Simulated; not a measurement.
**Geometry relaxation, with input and output: NiSi8 (part 3 of 4)**

Continued. System: NiSi8 (slab, 9 atoms in the cell). Method: DFT LDA, scalar-relativistic, plane waves, PAW, PAW set soft_1, spin-polarised; cutoff 420 eV, 9×9×1 k-mesh, Gaussian smearing of 0.05 eV, collinear spins. The structure derives from a Materials Project entry. The input holds or restrains some coordinates.

Geometry of the input (Å; fractional positions):
```
3.8017  0.0000  0.0000
-1.9008  3.2924  0.0000
0.0000  0.0000  25.6355
Si 0.6667  0.3333  0.1560
Si 0.3333  0.6667  0.1870
Si 0.3333  0.6667  0.2787
Si 0.6667  0.3333  0.3096
Si 0.6667  0.3333  0.4012
Si 0.3333  0.6667  0.4316
Si 0.3333  0.6667  0.5253
Si 0.6667  0.3333  0.5514
Ni 0.6667  0.3333  0.6435
```

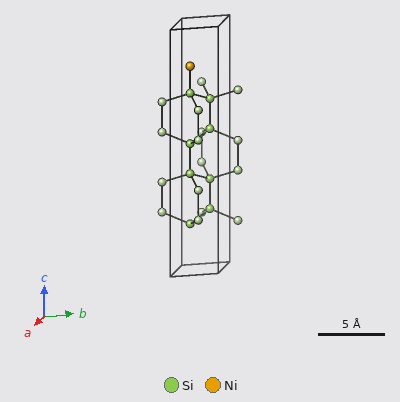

Fig. 1: The geometry at step 4 of the log (ball-and-stick view of the cell of the calculation, with the vacuum cut short, seen slightly off an axis; neighbours outside the cell are drawn fainter).

### Output, continued
```
SCF iter   1: F=—  HF=-10637.525278 eV  |F-HF|=—  |Δ(HF+E_count)|=         —  Δρ=8.99e-3 (↑6.44e-3 ↓8.99e-3)  dr2=2.04e-1  dr2_m=1.52e-1  M=1.698 μB ∫|m|=1.755 μB  β_m=1.00  ethr=3.98e-4  p=0.048 e·Å  D=2.72e-2 V/Å  ΔV_dip=-0.70 eV  dr2_dipole=4.77e-3  V_vac-E_F(+/−)=4.21/4.91 eV  ⟨swp⟩=1.1  Hψ=3492  notcnv=0  defer=62
efield: sawtooth ramp at fractional position 0.8797 (handed on by an earlier solve), width 0.0400; the density the first Hamiltonian is built on has a dipole p = 0.048 e·Å; the dipole correction subtracts the counter field D = 2.72e-2 V/Å, which shifts the + side's vacuum level by -0.70 eV against the − side's; the planar-averaged density in the ramp window peaks in size at 6.8e-6 e/Å³
preconditioner: auto → LDOS  [metal: Δε(μ)=0.014 eV  Ē_g=6.609 eV  σ=0.050 eV  W_gap=0.16  n_scr=46 (ndim 8)  ℏωp=13.4 eV  f_vac=0.379  D(μ)=6.28/eV (n_scr^D=14)]
spin=Collinear: LDOS preconditioning applied to the charge; magnetization (m = ρ↑ − ρ↓) channel mixes plain (no charge-response kernel on spin).
SCF iter   2: F=—  HF=-10637.535023 eV  |F-HF|=—  |Δ(HF+E_count)|=   9.74e-3  Δρ=1.59e-3 (↑1.49e-3 ↓1.59e-3)  dr2=2.20e-2  dr2_m=1.11e-4  M=1.690 μB ∫|m|=1.746 μB  β_m=0.31  ethr=3.98e-4  p=0.059 e·Å  D=3.35e-2 V/Å  ΔV_dip=-0.86 eV  dr2_dipole=4.25e-3  V_vac-E_F(+/−)=4.04/4.90 eV  ⟨swp⟩=2.3  Hψ=1176  notcnv=0  defer=76
density mixer auto → msr1: a metal under ldos (density of states about μ 1.24 of a free-electron gas's, 46 screened modes)
SCF iter   3: F=—  HF=-10637.532298 eV  |F-HF|=—  |Δ(HF+E_count)|=   2.72e-3  Δρ=1.17e-3 (↑1.17e-3 ↓8.04e-4)  dr2=5.99e-3  dr2_m=7.36e-4  M=1.686 μB ∫|m|=1.741 μB  β_m=0.49  ethr=4.40e-5  p=0.060 e·Å  D=3.40e-2 V/Å  ΔV_dip=-0.87 eV  dr2_dipole=1.79e-3  V_vac-E_F(+/−)=4.02/4.89 eV  ⟨swp⟩=2.0  Hψ=1124  notcnv=0  defer=80
SCF iter   4: F=—  HF=-10637.533212 eV  |F-HF|=—  |Δ(HF+E_count)|=   9.14e-4  Δρ=4.27e-4 (↑4.27e-4 ↓3.68e-4)  dr2=9.45e-4  dr2_m=1.89e-4  M=1.682 μB ∫|m|=1.735 μB  β_m=0.64  ethr=1.20e-5  p=0.055 e·Å  D=3.09e-2 V/Å  ΔV_dip=-0.79 eV  dr2_dipole=4.25e-4  V_vac-E_F(+/−)=4.10/4.89 eV  ⟨swp⟩=1.0  Hψ=840  notcnv=0  defer=80
SCF iter   5: F=—  HF=-10637.533610 eV  |F-HF|=—  |Δ(HF+E_count)|=   3.99e-4  Δρ=2.48e-4 (↑2.48e-4 ↓1.11e-4)  dr2=5.77e-5  dr2_m=8.54e-5  M=1.677 μB ∫|m|=1.728 μB  β_m=0.80  ethr=1.89e-6  p=0.053 e·Å  D=2.99e-2 V/Å  ΔV_dip=-0.77 eV  dr2_dipole=1.84e-6  V_vac-E_F(+/−)=4.13/4.89 eV  ⟨swp⟩=2.1  Hψ=1299  notcnv=0  defer=81
SCF iter   6: F=—  HF=-10637.533640 eV  |F-HF|=—  |Δ(HF+E_count)|=   2.91e-5  Δρ=1.26e-4 (↑6.52e-5 ↓1.26e-4)  dr2=7.87e-5  dr2_m=3.72e-6  M=1.677 μB ∫|m|=1.726 μB  β_m=0.73  ethr=1.15e-7  p=0.052 e·Å  D=2.95e-2 V/Å  ΔV_dip=-0.76 eV  dr2_dipole=2.18e-5  V_vac-E_F(+/−)=4.14/4.89 eV  ⟨swp⟩=2.2  Hψ=1447  notcnv=0  defer=80
SCF iter   7: F=—  HF=-10637.533620 eV  |F-HF|=—  |Δ(HF+E_count)|=   1.98e-5  Δρ=3.11e-5 (↑3.11e-5 ↓2.28e-5)  dr2=8.72e-6  dr2_m=8.97e-8  M=1.676 μB ∫|m|=1.725 μB  β_m=0.68  ethr=1.15e-7  p=0.053 e·Å  D=2.97e-2 V/Å  ΔV_dip=-0.76 eV  dr2_dipole=1.57e-6  V_vac-E_F(+/−)=4.13/4.89 eV  ⟨swp⟩=2.0  Hψ=1438  notcnv=0  defer=80
SCF iter   8: F=—  HF=-10637.533621 eV  |F-HF|=—  |Δ(HF+E_count)|=   8.44e-7  Δρ=4.79e-6 (↑4.79e-6 ↓4.60e-6)  dr2=1.24e-7  dr2_m=4.69e-8  M=1.676 μB ∫|m|=1.725 μB  β_m=0.67  ethr=1.74e-8  p=0.053 e·Å  D=2.97e-2 V/Å  ΔV_dip=-0.76 eV  dr2_dipole=3.79e-9  V_vac-E_F(+/−)=4.13/4.89 eV  ⟨swp⟩=2.1  Hψ=1130  notcnv=0  defer=80
SCF iter   9: F=—  HF=-10637.533621 eV  |F-HF|=—  |Δ(HF+E_count)|=   6.57e-7  Δρ=5.98e-6 (↑5.98e-6 ↓2.15e-6)  dr2=1.49e-7  dr2_m=2.78e-8  M=1.676 μB ∫|m|=1.725 μB  β_m=0.67  ethr=2.48e-10  p=0.053 e·Å  D=2.97e-2 V/Å  ΔV_dip=-0.76 eV  dr2_dipole=4.97e-9  V_vac-E_F(+/−)=4.13/4.89 eV  ⟨swp⟩=2.8  Hψ=1499  notcnv=0  defer=80
SCF iter  10: F=—  HF=-10637.533621 eV  |F-HF|=—  |Δ(HF+E_count)|=   1.16e-7  Δρ=4.36e-6 (↑4.36e-6 ↓1.52e-6)  dr2=6.30e-8  dr2_m=1.64e-8  M=1.676 μB ∫|m|=1.726 μB  β_m=0.51  ethr=2.48e-10  p=0.053 e·Å  D=2.97e-2 V/Å  ΔV_dip=-0.76 eV  dr2_dipole=6.04e-9  V_vac-E_F(+/−)=4.13/4.89 eV  ⟨swp⟩=1.5  Hψ=896  notcnv=0  defer=80
SCF iter  11: F=—  HF=-10637.533621 eV  |F-HF|=—  |Δ(HF+E_count)|=   6.62e-8  Δρ=3.69e-6 (↑2.83e-7 ↓3.69e-6)  dr2=1.20e-7  dr2_m=1.02e-8  M=1.676 μB ∫|m|=1.726 μB  β_m=0.54  ethr=1.26e-10  p=0.053 e·Å  D=2.97e-2 V/Å  ΔV_dip=-0.76 eV  dr2_dipole=8.21e-8  V_vac-E_F(+/−)=4.13/4.89 eV  ⟨swp⟩=2.0  Hψ=1042  notcnv=0  defer=80
SCF iter  12: F=—  HF=-10637.533621 eV  |F-HF|=—  |Δ(HF+E_count)|=   1.17e-9  Δρ=5.16e-6 (↑3.78e-7 ↓5.16e-6)  dr2=2.59e-7  dr2_m=2.11e-8  M=1.676 μB ∫|m|=1.726 μB  β_m=0.51  ethr=1.26e-10  p=0.053 e·Å  D=2.97e-2 V/Å  ΔV_dip=-0.76 eV  dr2_dipole=1.95e-7  V_vac-E_F(+/−)=4.13/4.89 eV  ⟨swp⟩=1.0  Hψ=840  notcnv=0  defer=80
SCF iter  13: F=—  HF=-10637.533621 eV  |F-HF|=—  |Δ(HF+E_count)|=   2.32e-9  Δρ=2.67e-7 (↑1.21e-7 ↓2.67e-7)  dr2=4.22e-10  dr2_m=9.33e-11  M=1.676 μB ∫|m|=1.726 μB  β_m=0.53  ethr=1.26e-10  p=0.053 e·Å  D=2.97e-2 V/Å  ΔV_dip=-0.76 eV  dr2_dipole=2.76e-10  V_vac-E_F(+/−)=4.13/4.89 eV  ⟨swp⟩=1.0  Hψ=840  notcnv=0  defer=80
SCF iter  14: F=-10637.533621 eV  HF=-10637.533621 eV  |F-HF|=8.01e-8  |Δ(HF+E_count)|=   1.04e-9  Δρ=2.15e-6 (↑1.23e-7 ↓2.15e-6)  dr2=4.64e-8  dr2_m=3.48e-9  M=1.676 μB ∫|m|=1.726 μB  ethr=1.00e-12  p=0.053 e·Å  D=2.97e-2 V/Å  ΔV_dip=-0.76 eV  dr2_dipole=3.53e-8  V_vac-E_F(+/−)=4.13/4.89 eV  ⟨swp⟩=10.2  Hψ=3182  notcnv=0
SCF 2 converged in 14 iterations: F = -10637.533621 eV  dr2 = 4.64e-8
[... from here on the iterations of each SCF are left out, up to the last one ...]
relax step   2: F+E_penalty+E_count = -10637.53362134 eV  Δ(F+E_penalty+E_count) = -1.937e-1 eV  max|allowed force component| = 1.077e0 eV/Å  Δτ_max = 0.0912 Å  (14 SCF iters, accepted)
[... from here on the SCF iterations and repeated set-up lines of each step are left out, up to the last step ...]
SCF 3 converged in 12 iterations: F = -10637.582415 eV  dr2 = 4.02e-9
relax step   3: F+E_penalty+E_count = -10637.58241463 eV  Δ(F+E_penalty+E_count) = -4.879e-2 eV  max|allowed force component| = 5.087e-1 eV/Å  Δτ_max = 0.1103 Å  (12 SCF iters, accepted)
SCF 4 converged in 12 iterations: F = -10637.592716 eV  dr2 = 2.23e-8
relax step   4: F+E_penalty+E_count = -10637.59271571 eV  Δ(F+E_penalty+E_count) = -1.030e-2 eV  max|allowed force component| = 8.860e-2 eV/Å  Δτ_max = 0.0610 Å  (12 SCF iters, accepted)
SCF iter   1: F=—  HF=-10637.592665 eV  |F-HF|=—  |Δ(HF+E_count)|=         —  Δρ=1.16e-3 (↑8.23e-4 ↓1.16e-3)  dr2=2.45e-3  dr2_m=2.61e-3  M=1.556 μB ∫|m|=1.602 μB  β_m=1.00  ethr=7.60e-5  p=0.058 e·Å  D=3.28e-2 V/Å  ΔV_dip=-0.84 eV  dr2_dipole=1.84e-4  V_vac-E_F(+/−)=4.05/4.90 eV  ⟨swp⟩=2.6  Hψ=1592  notcnv=0  defer=84
efield: sawtooth ramp at fractional position 0.8797 (handed on by an earlier solve), width 0.0400; the density the first Hamiltonian is built on has a dipole p = 0.058 e·Å; the dipole correction subtracts the counter field D = 3.28e-2 V/Å, which shifts the + side's vacuum level by -0.84 eV against the − side's; the planar-averaged density in the ramp window peaks in size at 5.3e-6 e/Å³
preconditioner: auto → LDOS  [metal: Δε(μ)=0.029 eV  Ē_g=6.619 eV  σ=0.050 eV  W_gap=0.31  n_scr=14 (ndim 8)  ℏωp=13.4 eV  f_vac=0.380  D(μ)=6.01/eV (n_scr^D=14)]
spin=Collinear: LDOS preconditioning applied to the charge; magnetization (m = ρ↑ − ρ↓) channel mixes plain (no charge-response kernel on spin).
SCF iter   2: F=—  HF=-10637.593121 eV  |F-HF|=—  |Δ(HF+E_count)|=   4.55e-4  Δρ=1.81e-4 (↑1.66e-4 ↓1.81e-4)  dr2=3.96e-4  dr2_m=1.56e-6  M=1.556 μB ∫|m|=1.602 μB  β_m=0.31  ethr=4.90e-6  p=0.059 e·Å  D=3.34e-2 V/Å  ΔV_dip=-0.86 eV  dr2_dipole=1.04e-4  V_vac-E_F(+/−)=4.04/4.89 eV  ⟨swp⟩=1.6  Hψ=1121  notcnv=0  defer=84
density mixer auto → msr1: a metal under ldos (density of states about μ 1.21 of a free-electron gas's, 46 screened modes)
SCF iter   3: F=—  HF=-10637.593084 eV  |F-HF|=—  |Δ(HF+E_count)|=   3.64e-5  Δρ=1.34e-4 (↑1.34e-4 ↓8.12e-5)  dr2=9.55e-5  dr2_m=1.14e-5  M=1.555 μB ∫|m|=1.601 μB  β_m=0.49  ethr=7.92e-7  p=0.059 e·Å  D=3.33e-2 V/Å  ΔV_dip=-0.85 eV  dr2_dipole=2.42e-5  V_vac-E_F(+/−)=4.04/4.89 eV  ⟨swp⟩=1.6  Hψ=919  notcnv=0  defer=84
SCF iter   4: F=—  HF=-10637.593092 eV  |F-HF|=—  |Δ(HF+E_count)|=   8.23e-6  Δρ=5.17e-5 (↑5.17e-5 ↓3.58e-5)  dr2=1.88e-5  dr2_m=1.50e-6  M=1.554 μB ∫|m|=1.601 μB  β_m=0.56  ethr=1.91e-7  p=0.058 e·Å  D=3.29e-2 V/Å  ΔV_dip=-0.84 eV  dr2_dipole=5.06e-6  V_vac-E_F(+/−)=4.05/4.89 eV  ⟨swp⟩=2.0  Hψ=1118  notcnv=0  defer=84
SCF iter   5: F=—  HF=-10637.593098 eV  |F-HF|=—  |Δ(HF+E_count)|=   5.48e-6  Δρ=2.98e-5 (↑7.25e-6 ↓2.98e-5)  dr2=1.89e-6  dr2_m=5.42e-7  M=1.554 μB ∫|m|=1.600 μB  β_m=0.62  ethr=3.76e-8  p=0.058 e·Å  D=3.27e-2 V/Å  ΔV_dip=-0.84 eV  dr2_dipole=1.16e-7  V_vac-E_F(+/−)=4.06/4.89 eV  ⟨swp⟩=2.0  Hψ=1070  notcnv=0  defer=84
SCF iter   6: F=—  HF=-10637.593100 eV  |F-HF|=—  |Δ(HF+E_count)|=   2.48e-6  Δρ=1.39e-5 (↑1.39e-5 ↓5.62e-6)  dr2=7.78e-7  dr2_m=1.63e-7  M=1.554 μB ∫|m|=1.600 μB  β_m=0.57  ethr=3.78e-9  p=0.058 e·Å  D=3.28e-2 V/Å  ΔV_dip=-0.84 eV  dr2_dipole=2.98e-7  V_vac-E_F(+/−)=4.05/4.89 eV  ⟨swp⟩=2.0  Hψ=1442  notcnv=0  defer=84
SCF iter   7: F=—  HF=-10637.593100 eV  |F-HF|=—  |Δ(HF+E_count)|=   5.76e-8  Δρ=3.19e-6 (↑2.42e-6 ↓3.19e-6)  dr2=2.23e-8  dr2_m=2.07e-8  M=1.554 μB ∫|m|=1.600 μB  β_m=0.66  ethr=1.56e-9  p=0.058 e·Å  D=3.28e-2 V/Å  ΔV_dip=-0.84 eV  dr2_dipole=8.41e-9  V_vac-E_F(+/−)=4.05/4.89 eV  ⟨swp⟩=2.0  Hψ=1007  notcnv=0  defer=84
SCF iter   8: F=—  HF=-10637.593100 eV  |F-HF|=—  |Δ(HF+E_count)|=   1.34e-9  Δρ=5.85e-6 (↑1.07e-6 ↓5.85e-6)  dr2=3.29e-7  dr2_m=2.09e-8  M=1.554 μB ∫|m|=1.600 μB  β_m=0.64  ethr=4.47e-11  p=0.058 e·Å  D=3.28e-2 V/Å  ΔV_dip=-0.84 eV  dr2_dipole=2.34e-7  V_vac-E_F(+/−)=4.05/4.89 eV  ⟨swp⟩=2.0  Hψ=1316  notcnv=0  defer=84
SCF iter   9: F=—  HF=-10637.593100 eV  |F-HF|=—  |Δ(HF+E_count)|=  9.60e-10  Δρ=3.57e-6 (↑3.22e-7 ↓3.57e-6)  dr2=1.23e-7  dr2_m=1.01e-8  M=1.554 μB ∫|m|=1.600 μB  β_m=0.68  ethr=4.47e-11  p=0.058 e·Å  D=3.28e-2 V/Å  ΔV_dip=-0.84 eV  dr2_dipole=9.20e-8  V_vac-E_F(+/−)=4.05/4.89 eV  ⟨swp⟩=2.2  Hψ=1071  notcnv=0  defer=84
SCF iter  10: F=-10637.593100 eV  HF=-10637.593100 eV  |F-HF|=3.54e-8  |Δ(HF+E_count)|=   1.56e-9  Δρ=1.43e-6 (↑1.48e-7 ↓1.43e-6)  dr2=2.05e-8  dr2_m=1.73e-9  M=1.554 μB ∫|m|=1.600 μB  ethr=4.47e-11  p=0.058 e·Å  D=3.28e-2 V/Å  ΔV_dip=-0.84 eV  dr2_dipole=1.58e-8  V_vac-E_F(+/−)=4.05/4.89 eV  ⟨swp⟩=9.5  Hψ=2662  notcnv=0
SCF 5 converged in 10 iterations: F = -10637.593100 eV  dr2 = 2.05e-8
relax step   5: F+E_penalty+E_count = -10637.59310025 eV  Δ(F+E_penalty+E_count) = -3.845e-4 eV  max|allowed force component| = 3.271e-3 eV/Å  Δτ_max = 0.0107 Å  (10 SCF iters, accepted)
SCF converged after 10 iterations
Magnetization: 1.5539 μB (25.7770 up, 24.2230 down)
Absolute magnetization: 1.6009 μB (∫|ρ↑−ρ↓|, with the PAW one-centre terms)
Spin contamination: 0.0183 ħ² per cell (⟨S²⟩ above its minimum at these occupations)
Per-site moments (μB) at R_I (Å): [(0.18588905158157223, 0.9626534689775528), (0.03366810309491989, 0.9626534689775528), (0.04200770170748759, 0.9626534689775528), (0.01699160600402416, 0.9626534689775528), (0.006632377873290904, 0.9609529222124158), (0.005497159719848447, 0.9609529222124158), (0.0034465447442538514, 0.9647034931037576), (0.0007060019186192779, 0.8714117848636204), (0.6815688454584629, 0.8714117848636204)]
Free energy (F): -10637.593100 eV
Harris-Foulkes:  -10637.593100 eV  (|F-HF|=3.54e-8)
Internal energy: -10637.585634 eV  (E = F + TS)
E sigma→0 (E₀):  -10637.589367 eV
Entropy (-TS):   -0.007467 eV (-0.830 meV/atom)
Fermi energy:    1.448214 eV
Dipole field:    D = 0.032906 V/Å  (p = 0.058350 e·Å, saw-weighted, corrected)
Work function:   Φ+ = 4.0527 eV   Φ− = 4.8963 eV
Levels:          The Fermi level and band energies are counted from a zero that moves with the ramp; work functions are not
--- Per-component energies (eV) ---
  E_band       = -669.495583
  E_kinetic    = 664.048755
  E_local      = -18506.868565  (includes V_loc(G=0)·N_el)
  E_nonlocal   = 87.294369
  E_hartree    = 9122.207598
  E_xc         = -554.694102
  E_vxc        = -522.547487  (∫ρ·V_xc dr)
  E_paw        = -5479.845429  (= ΣΔE_a)
  E_vpaw       = -633.452333  (= ΣTr[D̂ρ^β])
  E_aug_tail   = 0.001132  (compensation charges beyond the density's cutoff)
  E_efield     = 0.000960  (sawtooth field / dipole correction)
  E_vefield    = -2.411146  (∫n·V_field dr)
  E_ewald      = 4029.160881
  E_core_change = 1.108768  (= ΣΔE_core)
  E_smearing   = -0.007467  (= −TS)
  E_closure    = -0.000000  (closes the sum)
  Σ components = -10637.593100   (vs F -10637.593100, Δ=0.00e0)
--- Forces (eV/Å), atoms counted from 1 ---
  atom   1  Si     0.00000000    -0.00000000     0.47368598
  atom   2  Si    -0.00000000     0.00000000    -0.63860071
  atom   3  Si    -0.00000000     0.00000000     0.18522712
  atom   4  Si     0.00000000    -0.00000000    -0.08223615
  atom   5  Si    -0.00000000    -0.00000000    -0.12153761
  atom   6  Si    -0.00000000     0.00000000     0.18413034
  atom   7  Si     0.00000000     0.00000000    -0.00053261
  atom   8  Si     0.00000000    -0.00000000    -0.00327057
  atom   9  Ni     0.00000000    -0.00000000     0.00294610
  max |Σ_I F_I| component: 1.88e-4 eV/Å
--- Band table (eV; the first three rows and the last of 24) ---
  k-point 0 ↑: bands = ["-100.2257", "-61.2376", "-61.0032", "-61.0032", "-10.4698", "-9.9019", "-9.1697", "-8.5312", "-5.0173", "-3.6233", "-1.9114", "-0.4127", "-0.1690", "0.1707", "0.1707", "0.3386", "0.3386", "0.5077", "0.5077", "0.8014", "0.8014", "1.3483", "1.3483", "1.4024", "1.7549", "1.7549", "2.5120", "2.9076", "3.4817", "3.9420", "3.9420", "4.4046", "4.5792", "4.5792", "4.8607"]
  k-point 1 ↑: bands = ["-100.2257", "-61.2376", "-61.0032", "-61.0032", "-10.3237", "-9.7563", "-9.0237", "-8.3832", "-4.9398", "-3.5599", "-1.8889", "-0.7861", "-0.4960", "-0.3160", "-0.1462", "-0.0150", "0.0764", "0.1580", "0.4920", "0.5269", "0.5571", "0.5671", "0.8871", "1.0962", "1.5193", "1.5283", "2.5432", "3.3423", "3.8577", "4.3207", "4.3996", "4.6768", "4.7612", "5.0774", "5.1794"]
  k-point 2 ↑: bands = ["-100.2256", "-61.2376", "-61.0034", "-61.0032", "-9.8928", "-9.3270", "-8.5937", "-7.9455", "-4.8312", "-3.5864", "-2.4387", "-2.1657", "-1.7155", "-1.3264", "-0.8331", "-0.5346", "-0.1933", "-0.1684", "0.1470", "0.1550", "0.4657", "0.5947", "0.6360", "0.6380", "1.1141", "1.3242", "2.5329", "3.0370", "3.3116", "4.0605", "4.6459", "4.9377", "5.1899", "5.3701", "6.0448"]
  k-point 11 ↓: bands = ["-99.4474", "-60.5260", "-60.2223", "-60.2223", "-7.2904", "-7.2256", "-7.0133", "-6.0144", "-5.7411", "-5.3964", "-5.1437", "-4.9657", "-3.4156", "-2.8932", "-2.2861", "-1.8355", "-1.4339", "-1.4338", "-0.6414", "-0.4614", "0.8266", "0.9014", "1.2311", "1.2639", "1.6262", "1.8952", "3.0226", "3.8589", "4.1248", "4.2896", "4.9580", "5.3234", "5.3581", "6.5335", "6.8050"]
--- Relaxed structure (5 steps of the walk, 5 accepted, 0 SCFs on fresh bases) ---
  F+E_penalty+E_count = -10637.59310025 eV   max|allowed force component| = 3.271e-3 eV/Å
  atoms:
    - { symbol: Si, position: [0.6666666666666665, 0.3333333333333332, 0.15603365669999994] }
    - { symbol: Si, position: [0.3333333333333332, 0.6666666666666664, 0.18696065099999995] }
    - { symbol: Si, position: [0.3333333333333332, 0.6666666666666664, 0.27868964449999994] }
    - { symbol: Si, position: [0.6666666666666665, 0.3333333333333332, 0.30961663879999995] }
    - { symbol: Si, position: [0.6666666666666665, 0.3333333333333332, 0.40119520769999995] }
    - { symbol: Si, position: [0.3333333333333332, 0.6666666666666664, 0.43164558979999995] }
    - { symbol: Si, position: [0.3333333333333332, 0.6666666666666664, 0.5236641088063234] }
    - { symbol: Si, position: [0.6666666666666665, 0.3333333333333332, 0.5551571672966585] }
    - { symbol: Ni, position: [0.6666666666666665, 0.3333333333333332, 0.637562965646954] }
--- Löwdin populations: 9 sites ---
  site symbol       q [e]    m [muB]
     0     Si      3.9444     0.5934
     1     Si      3.9730     0.0204
     2     Si      3.9390     0.0932
     3     Si      3.9620     0.0327
     4     Si      3.9468     0.0138
     5     Si      3.9585     0.0102
     6     Si      3.9775    -0.0014
     7     Si      4.0036     0.0498
     8     Ni     17.8287     0.7410
  spilling = 0.009329 (of n_electrons = 50.000000)
```

The LDA relaxation behind this (9 atoms in its input) took 3.6 min of wall time on 2 threads of AMD EPYC (Zen 3), with a peak memory of 0.65 GiB. Command: `dft run input.yaml --threads 2 --pin off --max-ram 6144MiB --backend cpu --events-out ev --progress --plain --runs-dir out`. The host was shared, so the time is rough. The program was a development build.
